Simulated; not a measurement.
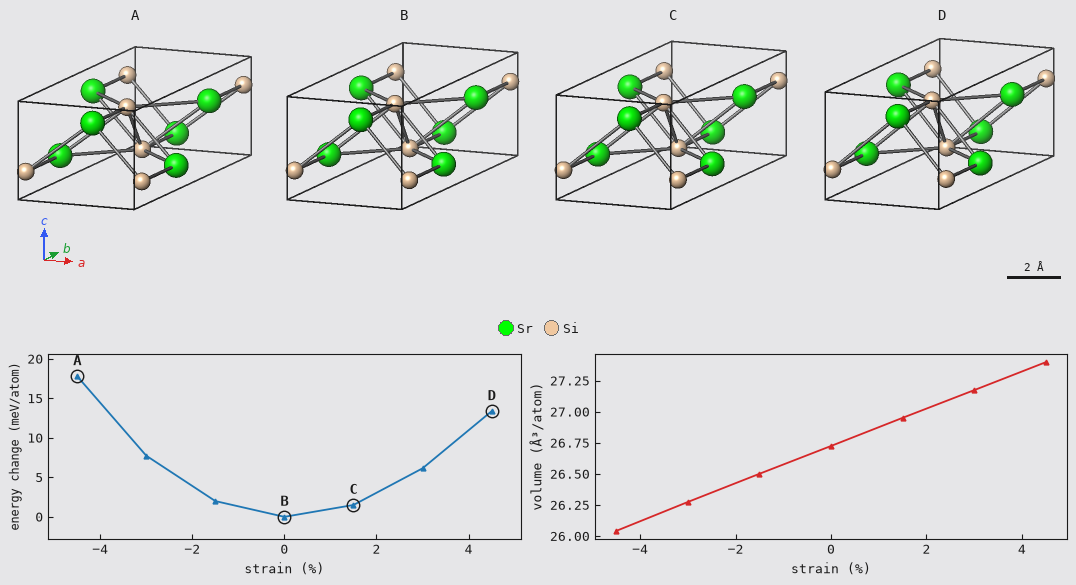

Members of a series of calculations on solid SrSi (set up in Cmcm), marked on the first curve. A ball-and-stick model of the cell of the calculation, seen slightly off an axis.

These are results of DFT PBEsol, scalar-relativistic, plane waves, PAW, not measurements. (plane-wave cutoff 420 eV; k-point mesh 8 × 4 × 10; occupations gaussian; smearing width 0.1 eV; no spin polarisation)

**Which kind of strain is it, and how does the structure respond?**

Uniaxial strain along c; a, b and atoms relaxed. A (strain −4.5 %): energy change 17.8 meV/atom, volume 26.04 Å³ per atom. B (strain 0.0 %): energy change 0.0 meV/atom, volume 26.73 Å³ per atom. C (strain 1.5 %): energy change 1.5 meV/atom, volume 26.95 Å³ per atom. D (strain 4.5 %): energy change 13.4 meV/atom, volume 27.40 Å³ per atom. The rest compares A with D. Cell: a 4.801 → 4.703 Å (−2.0 %), b 11.355 → 11.145 Å (−1.8 %), c 3.822 → 4.182 Å (+9.4 %). Volume +5.2 %. Some distances before and after: Si–Si 2.410 → 2.524 Å, Si–Sr 3.346 → 3.256 to 3.320 Å, Si–Sr 3.188 → 3.256 Å.

Wall time of the runs with 8 atoms in the input, where recorded: PBEsol single point, 42 s; PBEsol cell relaxation (6 runs), 2.9 to 3.3 min each. They ran on one thread of Arm Neoverse V1. The times give a sense of scale, and aren't a controlled comparison. The hosts were shared with other jobs. The program was a development build.
